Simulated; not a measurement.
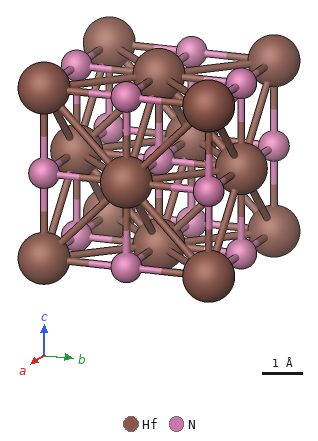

Normal modes of crystalline HfN relaxed at 6 GPa, at the zone centre. Style: ball-and-stick. Shown: the conventional cell (4 times the calculation's cell), slightly off an axis. Lengths and directions refer to the drawn axes.

Theory: DFT PBE, scalar-relativistic, plane waves, PAW.

Input
```yaml
crystal:
  lattice:
    - [0.0, 2.2578754513, 2.2578754513]
    - [2.2578754513, 0.0, 2.2578754513]
    - [2.2578754513, 2.2578754513, 0.0]
  atoms:
    - { symbol: Hf, position: [0.0, 0.0, 0.0] }
    - { symbol: "N", position: [0.5, 0.5, 0.5] }
basis:
  ecutwfc: 420
kpoints:
  mp_grid: { grid: [16, 16, 16] }
hamiltonian:
  xc: pbe
scf:
  occupations: { method: fermi_dirac, width: 0.15 }
output:
  eigenvalues: true
phonons:
  method: dfpt
  eigenvectors: true
```

Run as
```bash
dft run input.yaml --threads 1 --pin off --max-ram 3072MiB --backend cpu --events-out ev --progress --plain --runs-dir out
```

The frequencies depend somewhat on the k-mesh and the smearing.

> Give the spectrum at this point.

The calculation's cell holds 2 atoms, so there are 3 optical modes, in 1 level. The optical modes span T₁u. No level is unstable.

| level | symmetry | frequency (cm⁻¹) | activity |
| --- | --- | --- | --- |
| 1 | T₁u | 498 | infrared-active |

In this calculation the crystal has no gap, so free carriers would screen its infrared response.

The modes drawn as arrows (one member of each degenerate set):

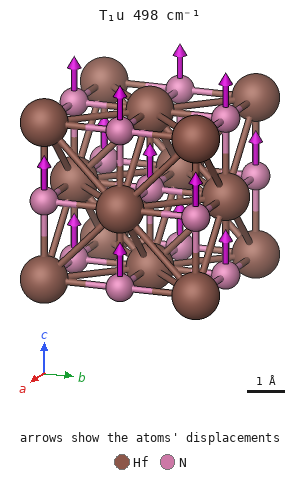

Run time: the PBE phonon run behind this needed 49 s on one thread of Arm Neoverse V2, with a peak memory of 0.77 GiB. The host was shared, and the program was a development build.
